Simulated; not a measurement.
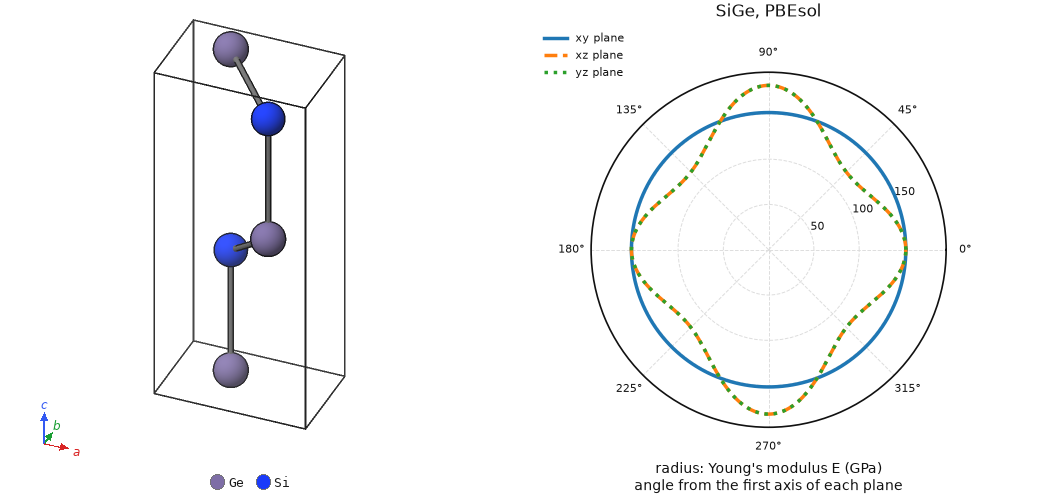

The picture above shows the Young's modulus as a function of direction in the xy, xz and yz planes for SiGe, space group P6_3mc (No. 186). The cell is drawn beside the plot.

Starting cell:
```yaml
crystal:
  lattice:
    - [3.90445, 0.00000, 0.00000]
    - [-1.95223, 3.38135, 0.00000]
    - [0.00000, 0.00000, 6.45078]
  atoms:
    - { symbol: Ge, position: [0.33333, 0.66667, 0.00039] }
    - { symbol: Ge, position: [0.66667, 0.33333, 0.50039] }
    - { symbol: Si, position: [0.33333, 0.66667, 0.37461] }
    - { symbol: Si, position: [0.66667, 0.33333, 0.87461] }
```

Computed with an electronic-structure code: plane-wave DFT, no spin polarisation; elastic constants in Voigt order on the axes of the given cell. Level: PBEsol.

- k mesh: 8×8×4
- occupations: fixed
- potentials: built-in PAW
- wave cutoff: 420 eV
- density cutoff: 1680 eV
- program settings: xc grid level 2, xc grid task forces

Question: Between which limits does E lie over all directions?

Answer: Over all directions E runs from 121 to 181 GPa, a ratio of 1.50.

Question: What is E along the Cartesian axes and along their diagonal?

Answer: E is 151 GPa along x, 151 GPa along y and 181 GPa along z, and 122 GPa along the body diagonal x + y + z.

The computed values:

Stiffness matrix C (GPa), Voigt order:
```csv
,xx,yy,zz,yz,xz,xy
xx,165.6,44.3,27.9,0.0,0.0,0.0
yy,44.3,165.6,27.9,0.0,0.0,0.0
zz,27.9,27.9,188.9,0.0,0.0,0.0
yz,0.0,0.0,0.0,44.8,0.0,0.0
xz,0.0,0.0,0.0,0.0,44.8,0.0
xy,0.0,0.0,0.0,0.0,0.0,60.7
```

Time and hardware: a run of the PBEsol elastic-constant calculation behind this (4 atoms in its input) took 1.7 min (wall time) on 2 threads of AMD EPYC 7R43 (Zen 3), with a peak memory of 0.48 GiB. Command: `dft run input.yaml --threads 2 --pin off --max-ram 5632MiB --backend cpu --events-out ev --progress --plain --runs-dir out`. The host was shared, and the program was a development build.
